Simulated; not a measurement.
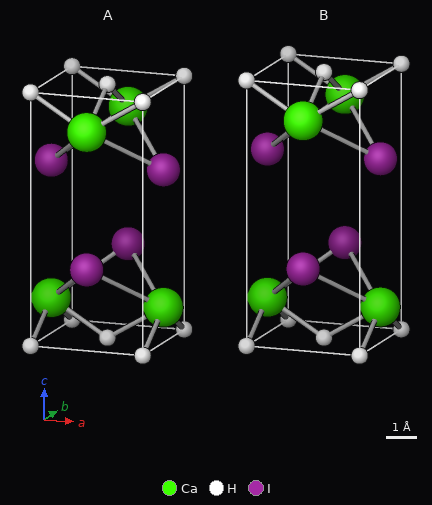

Two geometries of a crystal of CaHI (set up in P4/nmm): one is the relaxed structure, the other was perturbed away from it. The picture is a ball-and-stick view of the cell of the calculation, seen slightly off an axis.

Computed with DFT r2SCAN, scalar-relativistic, plane waves, PAW. Settings: plane-wave cutoff 500 eV; k-point mesh 6 × 6 × 4; occupations gaussian; smearing width 0.02 eV; no spin polarisation.

Q: Which is the distorted one, and what does the distortion cost?

A: Structure A is the perturbed one. The volume is changed by −6.0 %. The cell's shape and the atoms are relaxed at that volume. The drawn cell changes as follows: a = b 4.018 → 3.987 Å (−0.8 %), c 9.105 → 8.694 Å (−4.5 %); the volume changes by −6.0 %. The largest moves relative to the cell, 0.094 Å, are those of I atoms. By element the largest moves are I 0.094 Å, Ca 0.044 Å. H stays in place. Near-neighbour distances before and after: Ca–I 4.024 → 3.980 Å, Ca–I 3.255 → 3.225 Å, Ca–H 2.349 → 2.331 Å. The space group stays P4/nmm (No. 129). It costs 4.8 meV per atom. The pressure goes from 0.0 to 1.2 GPa.

Wall times with 6 atoms in the input: r2SCAN fixed-volume relaxation, 2 min; r2SCAN cell relaxation, 2.6 min. They ran on one thread of Intel Xeon Platinum 8259CL (Skylake/Cascade Lake). The times give a sense of scale, and aren't a controlled comparison. The hosts were shared with other jobs. The program was a development build.
